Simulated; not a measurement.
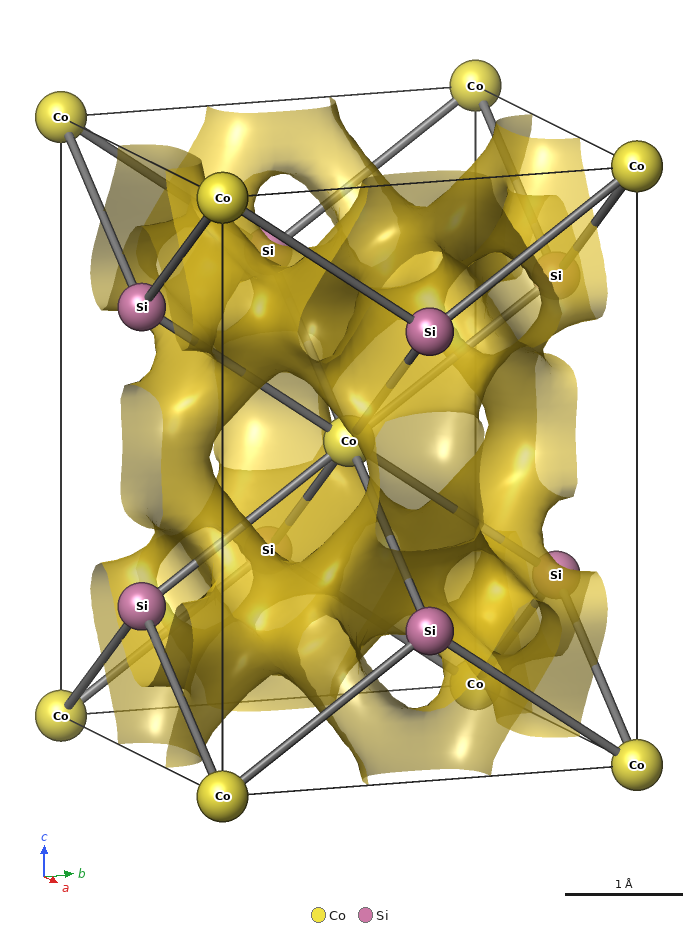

Figure 1: CoSi2. Isosurface of the ELF at 0.55 (yellow), seen slightly off an axis. Only the valence region is drawn (cores and ρ < 0.01 e/Å³ removed). Sticks mark near contacts.

Space group I4/mmm; the program warned that a starting moment wasn't kept; spin-polarised, but the moments vanished.

Level of theory: DFT, PBE, PAW with the program's default frozen-core files, scalar-relativistic.

In a PAW calculation such maps are meaningful between the atoms, not at the nuclei.

```
Co Si
1.0
     2.70519   -2.70519    0.00000
     2.70519    2.70519    0.00000
     0.00000    0.00000    5.24888
Co Si
2 4
Direct
  0.00000 0.00000 0.00000
  0.50000 0.50000 0.50000
  0.00000 0.50000 0.25000
  0.50000 0.00000 0.75000
  0.50000 0.00000 0.25000
  0.00000 0.50000 0.75000
```

Question: Where are the electrons localised?

Answer: The surface consists of one network that runs through the whole crystal, counted in one cell of 6 atoms. Regions shared between cells count once.

Values along some short contacts:
Co–Si (2.32 Å): the ELF peaks at about 0.75 in the valence shell of Si, 0.9 Å from its nucleus, and is about 0.50 at the midpoint.

Question: Does the calculation give a band gap?

Answer: It is metallic or semimetallic at this level of theory: no gap opens.

The run behind this (3 atoms in its input) took 4.3 s of wall time on 2 threads of Intel Xeon 6975P-C (Granite Rapids), with a peak memory of 0.47 GiB. Command: `dft run input.yaml --threads 2 --pin off --max-ram 6144MiB --backend cpu --events-out ev --progress --plain --runs-dir out`. The host was shared, and the program was a development build.
